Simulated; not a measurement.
Here is a crystal structure:

```
Ti Al
1.0
     3.15647    0.00000    0.00000
     0.00000    3.15647    0.00000
     0.00000    0.00000    9.71942
Ti Al
3 3
Direct
  0.00000 0.00000 0.24355
  0.00000 0.00000 0.56831
  0.00000 0.00000 0.89307
  0.50000 0.50000 0.08117
  0.50000 0.50000 0.40593
  0.50000 0.50000 0.73069
```

### What does this file describe?

This is TiAl. The structure has P4mm (No. 99) symmetry and a primitive tetragonal lattice. Content of the cell: 3 Ti, 3 Al (Z = 3). Ti is surrounded by eight Al in a cubic arrangement at 2.73 to 2.89 Å. The Al atoms are each bonded to eight Ti in a cubic arrangement at 2.73 to 2.89 Å. Some metal-metal contacts may not be counted. The bonds build a three-dimensional framework.

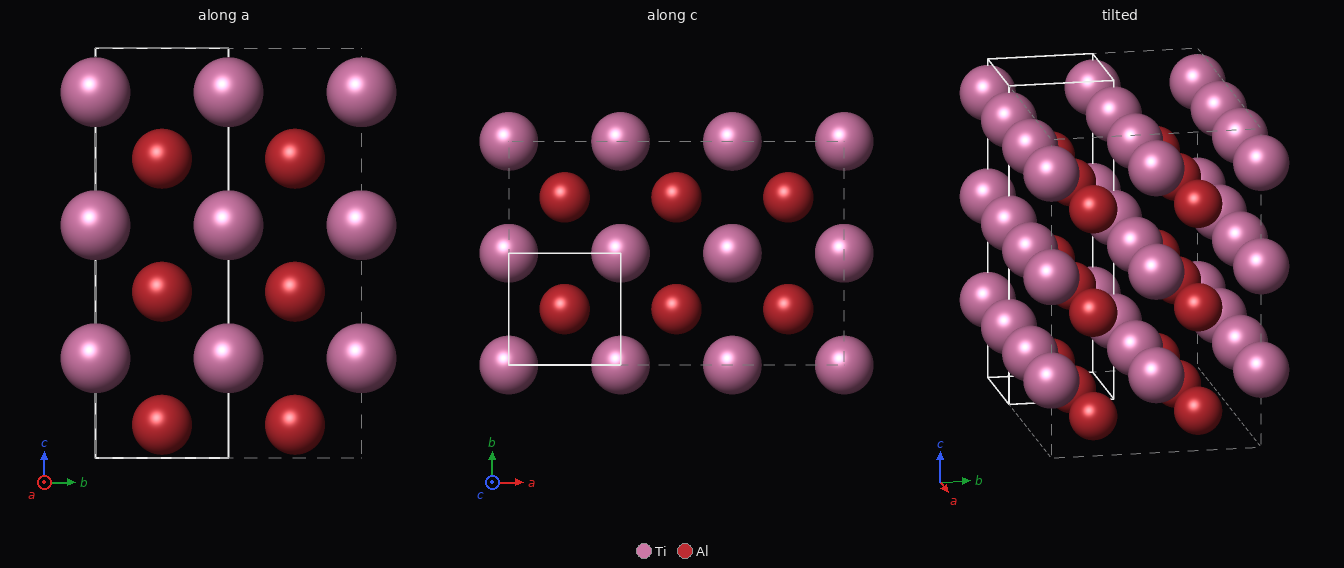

The figure gives a spheres-only picture of the atoms, viewed along the a axis, along the c axis and slightly off an axis. The drawing covers 3×2×1 cells, and the solid lines enclose one conventional unit cell.

Provenance: a structure listed in the Materials Project. The crystal was then opened or pressed together across a cut. It went into a calculation with the program.

At this level of theory the run's own cell isn't at rest (forces up to 0.7 eV/Å), so its distances can differ from those at equilibrium, the more so the softer the solid.

Timing: the PBEsol single point behind this (6 atoms in its input) took 28 s (wall time) on 2 threads of Arm Neoverse V1, with a peak memory of 0.68 GiB. The command was `dft run input.yaml --threads 2 --pin off --max-ram 5120MiB --backend cpu --events-out ev --progress --plain --runs-dir out`. The host was shared, and the program was a development build.
